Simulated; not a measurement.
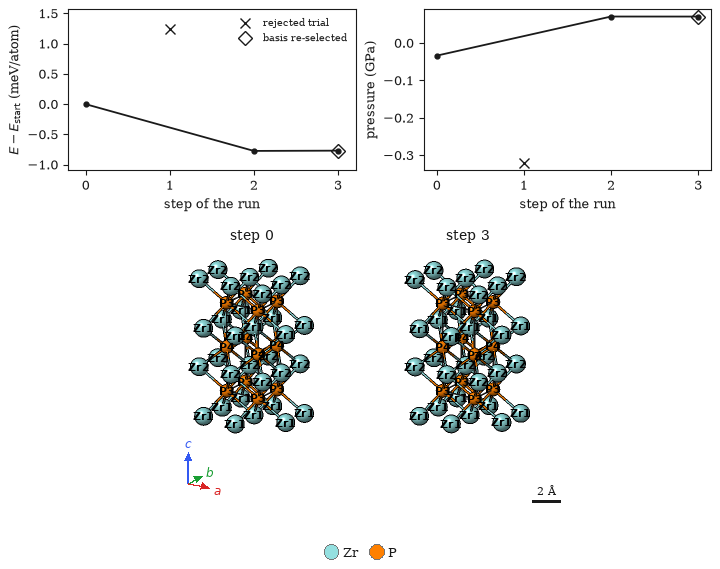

First and last geometry of a relaxation of a crystal of ZrP (a generated structure, set up in P6_3/mmc), with the history of the run. The picture is a ball-and-stick view of the cell of the calculation, seen slightly off an axis.

Case: Hf → Zr, N → P on all its sites, cell and atoms relaxed.

These are results of DFT r2SCAN, scalar-relativistic, plane waves, PAW, not measurements. Set-up: plane-wave cutoff 500 eV; k-point mesh 12 × 12 × 8; occupations gaussian; smearing width 0.1 eV; no spin polarisation; cell and atoms relaxed; force threshold 0.01 eV/Å; at most 60 steps.

### Read the history and describe the run.

It converged. No atom moves by more than 0.005 Å relative to the cell. The drawn cell changes as follows: a = b 3.656 → 3.669 Å (+0.3 %), c 6.431 → 6.381 Å (−0.8 %); the volume changes by −0.1 %. The space group stays P6_3/mmc (No. 194). After 1 accepted move (3 points after the start) the energy has fallen by 0.8 meV per atom. All forces vanish by symmetry, so only the cell relaxes. Pressure: −0.03 GPa at the start and 0.07 GPa at the end. The line search rejected the trial step at point 1 of the run. The SCF was repeated once at an unchanged geometry on a basis and grid sized afresh for the cell, which shifted the energy by less than 0.05 meV per atom at most. The run took 110 s on 1 thread of Arm Neoverse V1 (shared host), peak memory 0.62 GiB.

| step | E − E(0), meV/atom | pressure, GPa | volume, Å³/atom | note |
| --- | --- | --- | --- | --- |
| 0 | 0.00 | -0.03 | 18.613 |  |
| 1 | 1.25 | -0.32 | 18.650 | rejected |
| 2 | -0.77 | 0.07 | 18.598 |  |
| 3 | -0.77 | 0.07 | 18.598 | same geometry, new basis |
